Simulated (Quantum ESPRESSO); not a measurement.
# CaH2O2 (Portlandite) (P-3m1) in Quantum ESPRESSO: a series of runs

The runs below take CaH2O2 (Portlandite) through dielectric tensor, with LDA.

All numbers are computed with Quantum ESPRESSO 7.5; they aren't measurements. Logs are shortened: lines on timing, memory, paths and dates and some standing lists are left out, and cuts for length are marked.

**1. Starting point**

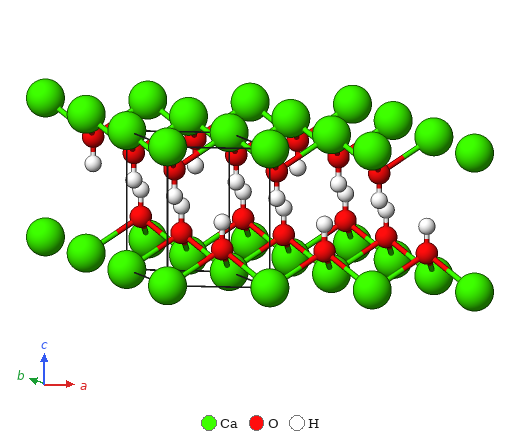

The structure, seen slightly off an axis (calcium green, oxygen red, hydrogen white).

**2. Dielectric tensor, LDA**

Contents of pw.in:

```
&CONTROL
  calculation = 'scf'
  prefix = 'pwscf'
  outdir = './tmp'
  pseudo_dir = './pseudo'
  tprnfor = .true.
  tstress = .true.
  disk_io = 'low'
/
&SYSTEM
  ibrav = 0
  celldm(1) = 8
  nat = 5
  ntyp = 3
  ecutwfc = 45
  ecutrho = 360
  nbnd = 19
  occupations = 'smearing'
  smearing = 'fd'
  degauss = 0.00367493
/
&ELECTRONS
  conv_thr = 1d-09
  electron_maxstep = 120
  mixing_beta = 0.5
/
ATOMIC_SPECIES
Ca    40.0780 ca_lda_v1.uspp.F.UPF
O     15.9990 o_lda_v1.2.uspp.F.UPF
H      1.0080 h_lda_v1.4.uspp.F.UPF
CELL_PARAMETERS alat
  0.8477783826602   0.0000000000000   0.0000000000000
 -0.4238891913301   0.7341976161672   0.0000000000000
  0.0000000000000   0.0000000000000   1.1600556247546
ATOMIC_POSITIONS crystal
Ca     0.0000000000    0.0000000000    0.0000000000
O      0.6666666667    0.3333333333    0.2341000000
O      0.3333333333    0.6666666667    0.7659000000
H      0.6666666667    0.3333333333    0.4285000000
H      0.3333333333    0.6666666667    0.5715000000
K_POINTS automatic
10 10 6 0 0 1
```

Contents of scf2.in:

```
&CONTROL
  calculation = 'scf'
  prefix = 'pwscf'
  outdir = './tmp'
  pseudo_dir = './pseudo'
  tprnfor = .true.
  tstress = .true.
  disk_io = 'low'
/
&SYSTEM
  ibrav = 0
  celldm(1) = 8
  nat = 5
  ntyp = 3
  ecutwfc = 45
  ecutrho = 360
  nbnd = 19
  occupations = 'fixed'
/
&ELECTRONS
  conv_thr = 1d-13
  electron_maxstep = 120
  mixing_beta = 0.5
  startingpot = 'file'
  startingwfc = 'file'
/
ATOMIC_SPECIES
Ca    40.0780 ca_lda_v1.uspp.F.UPF
O     15.9990 o_lda_v1.2.uspp.F.UPF
H      1.0080 h_lda_v1.4.uspp.F.UPF
CELL_PARAMETERS alat
  0.8477783826602   0.0000000000000   0.0000000000000
 -0.4238891913301   0.7341976161672   0.0000000000000
  0.0000000000000   0.0000000000000   1.1600556247546
ATOMIC_POSITIONS crystal
Ca     0.0000000000    0.0000000000    0.0000000000
O      0.6666666667    0.3333333333    0.2341000000
O      0.3333333333    0.6666666667    0.7659000000
H      0.6666666667    0.3333333333    0.4285000000
H      0.3333333333    0.6666666667    0.5715000000
K_POINTS automatic
10 10 6 0 0 1
```

Contents of ph.in:

```
dielectric of CaH2O2
&INPUTPH
  prefix = 'pwscf'
  outdir = './tmp'
  tr2_ph = 1d-18
  fildyn = 'dyn'
  niter_ph = 90
  alpha_mix(1) = 0.7
  epsil = .true.
  trans = .false.
  zeu = .true.
/
0.0000000000 0.0000000000 0.0000000000
```

Potentials or basis: GBRV 1.5 LDA.

Command:

```bash
$ OMP_NUM_THREADS=1 pw.x -in pw.in > pw.out
$ OMP_NUM_THREADS=1 pw.x -in scf2.in > scf2.out
$ OMP_NUM_THREADS=1 ph.x -in ph.in > ph.out
```

pw.out:

```text
This program is part of the open-source Quantum ESPRESSO suite
     for quantum simulation of materials; please cite
[... 9 lines left out ...]
     --------------------
     sticks:   dense  smooth     PW     G-vecs:    dense   smooth      PW
     Sum        1147     583    163                42603    15033    2499

     Using Slab Decomposition

     bravais-lattice index     =            0
     lattice parameter (alat)  =       8.0000  a.u.
     unit-cell volume          =     369.6954 (a.u.)^3
     number of atoms/cell      =            5
     number of atomic types    =            3
     number of electrons       =        24.00
     number of Kohn-Sham states=           19
     kinetic-energy cutoff     =      45.0000  Ry
     charge density cutoff     =     360.0000  Ry
     scf convergence threshold =      1.0E-09
     mixing beta               =       0.5000
     number of iterations used =            8  plain     mixing
     Exchange-correlation=  SLA  PZ   NOGX NOGC
                           (   1   1   0   0   0   0   0)

     celldm(1)=   8.000000  celldm(2)=   0.000000  celldm(3)=   0.000000
     celldm(4)=   0.000000  celldm(5)=   0.000000  celldm(6)=   0.000000

     crystal axes: (cart. coord. in units of alat)
               a(1) = (   0.847778   0.000000   0.000000 )
               a(2) = (  -0.423889   0.734198   0.000000 )
               a(3) = (   0.000000   0.000000   1.160056 )

     reciprocal axes: (cart. coord. in units 2 pi/alat)
               b(1) = (  1.179554  0.681016 -0.000000 )
               b(2) = (  0.000000  1.362031  0.000000 )
               b(3) = (  0.000000 -0.000000  0.862028 )

     PseudoPot. # 1 for Ca read from file:
     ca_lda_v1.uspp.F.UPF
     Pseudo is Ultrasoft + core correction, Zval = 10.0
     Generated by new atomic code, or converted to UPF format
     Using radial grid of  845 points,  6 beta functions with:
                l(1) =   0
                l(2) =   0
                l(3) =   1
                l(4) =   1
                l(5) =   2
                l(6) =   2
     Q(r) pseudized with  8 coefficients,  rinner =    1.500   1.500   1.500
                                                       1.500   1.500

     PseudoPot. # 2 for O  read from file:
     o_lda_v1.2.uspp.F.UPF
     Pseudo is Ultrasoft + core correction, Zval =  6.0
     Generated by new atomic code, or converted to UPF format
     Using radial grid of  737 points,  5 beta functions with:
                l(1) =   0
                l(2) =   0
                l(3) =   1
                l(4) =   1
                l(5) =   2
     Q(r) pseudized with  8 coefficients,  rinner =    0.900   0.900   0.900
                                                       0.900   0.900

     PseudoPot. # 3 for H  read from file:
     h_lda_v1.4.uspp.F.UPF
     Pseudo is Ultrasoft, Zval =  1.0
     Generated by new atomic code, or converted to UPF format
     Using radial grid of  615 points,  2 beta functions with:
                l(1) =   0
                l(2) =   0
     Q(r) pseudized with  8 coefficients,  rinner =    0.700

     atomic species   valence    mass     pseudopotential
     Ca               10.00    40.07800     Ca( 1.00)
     O                 6.00    15.99900     O ( 1.00)
     H                 1.00     1.00800     H ( 1.00)

     12 Sym. Ops., with inversion, found

   Cartesian axes

     site n.     atom                  positions (alat units)
         1        Ca     tau(   1) = (   0.0000000   0.0000000   0.0000000  )
         2        O      tau(   2) = (   0.4238892   0.2447325   0.2715690  )
         3        O      tau(   3) = (  -0.0000000   0.4894651   0.8884866  )
         4        H      tau(   4) = (   0.4238892   0.2447325   0.4970838  )
         5        H      tau(   5) = (  -0.0000000   0.4894651   0.6629718  )

     number of k points=    66  Fermi-Dirac smearing, width (Ry)=  0.0037
                       cart. coord. in units 2pi/alat
        k(    1) = (   0.0000000   0.0000000   0.0718356), wk =   0.0066667
        k(    2) = (   0.0000000   0.0000000   0.2155069), wk =   0.0066667
        k(    3) = (   0.0000000   0.0000000   0.3591782), wk =   0.0066667
        k(    4) = (   0.0000000   0.1362031   0.0718356), wk =   0.0200000
        k(    5) = (   0.0000000   0.1362031   0.2155069), wk =   0.0200000
        k(    6) = (   0.0000000   0.1362031   0.3591782), wk =   0.0200000
[... 58 lines left out ...]
        k(   65) = (  -0.2359107   0.5448124  -0.2155069), wk =   0.0400000
        k(   66) = (  -0.2359107   0.5448124  -0.3591782), wk =   0.0400000

     Dense  grid:    42603 G-vectors     FFT dimensions: (  45,  45,  60)

     Smooth grid:    15033 G-vectors     FFT dimensions: (  30,  30,  40)

     Check: negative core charge=   -0.000002

     Initial potential from superposition of free atoms

     starting charge      23.9952, renormalised to      24.0000
     Starting wfcs are   20 randomized atomic wfcs

     Self-consistent Calculation

     iteration #  1     ecut=    45.00 Ry     beta= 0.50
     Davidson diagonalization with overlap
     ethr =  1.00E-02,  avg # of iterations =  4.4

     total energy              =    -141.85959965 Ry
     estimated scf accuracy    <       1.00870008 Ry
[... 50 lines left out ...]
     iteration #  9     ecut=    45.00 Ry     beta= 0.50
     Davidson diagonalization with overlap
     ethr =  3.37E-11,  avg # of iterations =  2.0

     End of self-consistent calculation

          k = 0.0000 0.0000 0.0718 (  1891 PWs)   bands (ev):

   -34.0621 -15.8579 -15.2103 -15.2103 -14.5195 -13.3643  -2.8800  -0.8668
     1.4140   1.4140   2.5272   2.5272   6.5942   9.9512  10.3840  10.3840
    10.8237  12.2137  12.2137
[... 81 lines left out ...]
   -34.0237 -16.0599 -15.4573 -15.2869 -14.1265 -13.4349  -2.0856  -1.7711
     1.2786   1.5518   1.6061   2.1591   9.1363   9.5188  10.9814  11.4253
    11.6513  12.4445  12.6523

          k = 0.0000-0.6810 0.0718 (  1882 PWs)   bands (ev):

   -34.0199 -16.1470 -15.3802 -15.2957 -14.0911 -13.4687  -1.8343  -1.6909
     0.5840   1.6631   1.7865   1.9717   8.4382   9.7298  10.1324  11.5953
    12.0432  12.7198  13.3068

          k = 0.0000-0.6810 0.2155 (  1892 PWs)   bands (ev):

   -34.0198 -16.1304 -15.3845 -15.2953 -14.1592 -13.4138  -2.0250  -1.6606
     0.8348   1.6391   1.6571   2.1209   8.7519   9.8222  10.3220  11.5754
    12.1228  12.6887  12.7393

          k = 0.0000-0.6810 0.3592 (  1886 PWs)   bands (ev):

   -34.0197 -16.1134 -15.3886 -15.2950 -14.2200 -13.3668  -2.1629  -1.6686
     1.1348   1.5530   1.5869   2.2089   9.1335  10.0360  10.6323  11.4627
    11.5555  12.6597  12.8359

          k = 0.1180 0.2043 0.0718 (  1879 PWs)   bands (ev):
[... 283 lines left out ...]
   -34.0197 -15.9609 -15.5906 -15.3709 -13.9519 -13.5145  -2.0360  -1.7542
     1.2489   1.5467   1.6545   1.9139   9.6770   9.9672  10.2192  11.1295
    12.2107  12.6118  12.7225

     the Fermi energy is     4.9659 ev

!    total energy              =    -142.18805931 Ry
     estimated scf accuracy    <          3.2E-10 Ry
     smearing contrib. (-TS)   =      -0.00000000 Ry
     internal energy E=F+TS    =    -142.18805931 Ry

     The total energy is F=E-TS. E is the sum of the following terms:
     one-electron contribution =     -65.22942810 Ry
     hartree contribution      =      41.79311823 Ry
     xc contribution           =     -27.66526364 Ry
     ewald contribution        =     -91.08648579 Ry

     convergence has been achieved in   9 iterations

     Forces acting on atoms (cartesian axes, Ry/au):

     atom    1 type  1   force =    -0.00000000    0.00000000    0.00000000
     atom    2 type  2   force =     0.00000000    0.00000000   -0.07692740
     atom    3 type  2   force =     0.00000000    0.00000000    0.07692740
     atom    4 type  3   force =    -0.00000000   -0.00000000    0.06930046
     atom    5 type  3   force =     0.00000000   -0.00000000   -0.06930046

     Total force =     0.146427     Total SCF correction =     0.000052

     Computing stress (Cartesian axis) and pressure

          total   stress  (Ry/bohr**3)                   (kbar)     P=      -13.63
  -0.00032921  -0.00000000  -0.00000000          -48.43       -0.00       -0.00
  -0.00000000  -0.00032921  -0.00000000           -0.00      -48.43       -0.00
   0.00000000   0.00000000   0.00038054            0.00        0.00       55.98

=------------------------------------------------------------------------------=
   JOB DONE.
=------------------------------------------------------------------------------=
```

scf2.out:

```text
This program is part of the open-source Quantum ESPRESSO suite
     for quantum simulation of materials; please cite
[... 9 lines left out ...]
     --------------------
     sticks:   dense  smooth     PW     G-vecs:    dense   smooth      PW
     Sum        1147     583    163                42603    15033    2499
[... 619 lines left out ...]
  -0.00032917   0.00000000   0.00000000          -48.42        0.00        0.00
   0.00000000  -0.00032917   0.00000000            0.00      -48.42        0.00
   0.00000000   0.00000000   0.00038070            0.00        0.00       56.00

=------------------------------------------------------------------------------=
   JOB DONE.
=------------------------------------------------------------------------------=
```

Wall time 16 min (1 thread of Intel Xeon at 2.50GHz (Skylake/Cascade Lake), shared host); peak memory 0.22 GiB.

What came out:

```yaml
Free_energy: -1934.5671 eV
Pressure: -1.4 GPa
Largest_force: 1.978 eV/Å
Electronic_dielectric_tensor_diagonal: 2.81, 2.81, 2.56
Born_charges_mean_of_the_diagonal: Ca +2.27; O -1.52; H +0.39 e
```

Forces on the atoms (eV/Å):
```
Ca   0.000  0.000  0.000
O    0.000  0.000 -1.978
O    0.000  0.000  1.978
H    0.000  0.000  1.782
H    0.000  0.000 -1.782
```

Electronic dielectric tensor:
```
2.81 0.00 0.00
0.00 2.81 0.00
0.00 0.00 2.56
```

Born effective charge tensors (e):
atom 1, Ca
```
2.40 0.00 0.00
0.00 2.40 0.00
0.00 0.00 2.00
```
atom 2, O
```
-1.61  0.00  0.00
 0.00 -1.61  0.00
 0.00  0.00 -1.34
```
atom 3, O
```
-1.61  0.00  0.00
 0.00 -1.61  0.00
 0.00  0.00 -1.34
```
atom 4, H
```
0.41 0.00 0.00
0.00 0.41 0.00
0.00 0.00 0.34
```
atom 5, H
```
0.41 0.00 0.00
0.00 0.41 0.00
0.00 0.00 0.34
```

(Continued in part 2 of 2.)
